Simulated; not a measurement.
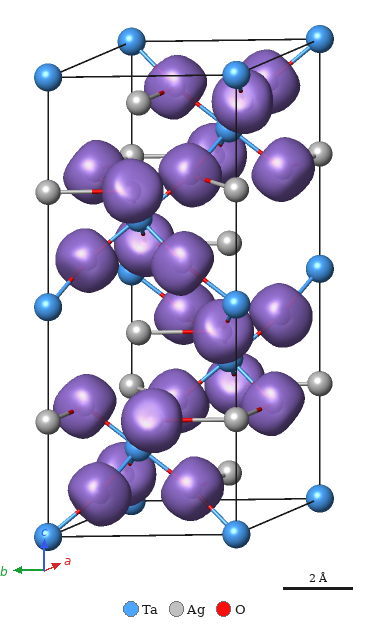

TaAgO$_{3}$. Isosurface of the ELF at 0.6 (purple), seen at an oblique angle. Only the valence region is drawn (cores and ρ < 0.01 e/Å³ removed). Sticks mark near contacts.

Space group R-3c; a cell that goes back to a database of computed crystals (as listed there, or changed since), not necessarily the ambient phase; started from the database structure prototype, which need not be the ambient phase; computed pressure about −7 GPa in this cell.

All numbers below come from DFT, LDA, plane waves, PAW.

In a PAW calculation such maps are meaningful between the atoms, not at the nuclei.

Q: Where are the electrons localised?

A: The ELF exceeds this value in 18 regions wrapped around O (the valence shell of each), counted in one cell of 30 atoms. Any copies at cell faces, edges or corners count once. Along the contacts the grid gives the following. Ta–O (1.99 Å): the ELF peaks at about 0.85 in the valence shell of O, 0.6 Å from its nucleus, and drops to about 0.20 between the two atoms; no shared electron pair shows on this line. Ag–O (2.44 Å): the ELF is about 0.10 at the midpoint: no localised pair shows between them.

Q: Does the calculation give a band gap?

A: It is gapped, with a Kohn–Sham gap of 1.8 eV at the computed k-points, an upper bound to the gap of this method.

Time and hardware: the LDA single point behind this (10 atoms in its input) took 7 s (wall time) on 2 threads of AMD EPYC 7R13 (Zen 3), with a peak memory of 0.62 GiB. The command was `dft run input.yaml --threads 2 --pin off --max-ram 29491MiB --backend cpu --events-out ev --progress --plain --runs-dir out`. The host was shared, and the program was a development build.
